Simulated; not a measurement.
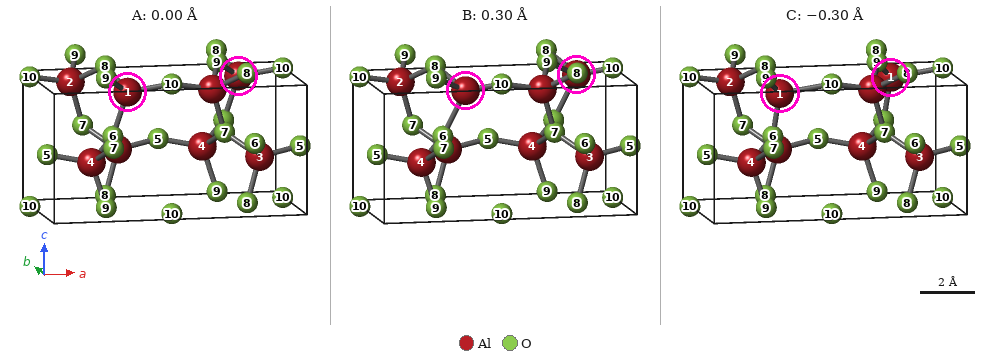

Energy scan for crystalline Al2O3 (Cmc2_1), in which Al1 (one in each cell of 10 atoms) is moved towards the nearest copy of atom 10 (O) at 1.673 Å, all else fixed. The picture is a ball-and-stick view of the conventional cell (2 times the calculation's cell), seen slightly off an axis. The ringed atoms are those of the scanned coordinate.  Lengths and directions refer to the drawn axes.

Level of theory: DFT LDA, scalar-relativistic, plane waves, PAW. (plane-wave cutoff 420 eV; k-point mesh 6 × 6 × 6; occupations gaussian; smearing width 0.05 eV; no spin polarisation). Energies (free energies at the smearing named) are counted from the relaxed crystal.

> Rank the frames from lowest to highest energy.

Lowest first: A (the displacement 0.00 Å, 0.00 eV/cell), C (the displacement −0.30 Å, 1.12 eV/cell), B (the displacement 0.30 Å, 2.70 eV/cell). Over the whole scan: the lowest computed point lies at the displacement 0.00 Å (0.00 eV/cell). The end points stand at 1.12 eV/cell (−0.30 Å) and 2.70 eV/cell (0.30 Å). The curvature at zero is about 38 eV/Å². The well is lopsided: at ±0.3000 Å the energy is 2.4 times higher on the positive side. At the highest point the shortest interatomic distance is 1.37 Å, against 1.67 Å in the reference. The distortion takes the space group from Cmc2_1 to P1.

Timing: 10 of the runs behind this (LDA single point; inputs of 10 atoms) took 29 to 56 s of wall time each (median 43 s), on 2 threads of Intel Xeon at 2.5 GHz (Skylake/Cascade Lake). Launch command: `dft run input.yaml --threads 2 --pin off --max-ram 5120MiB --backend cpu --events-out ev --progress --plain --runs-dir out`. The hosts were shared with other jobs. The program was a development build.
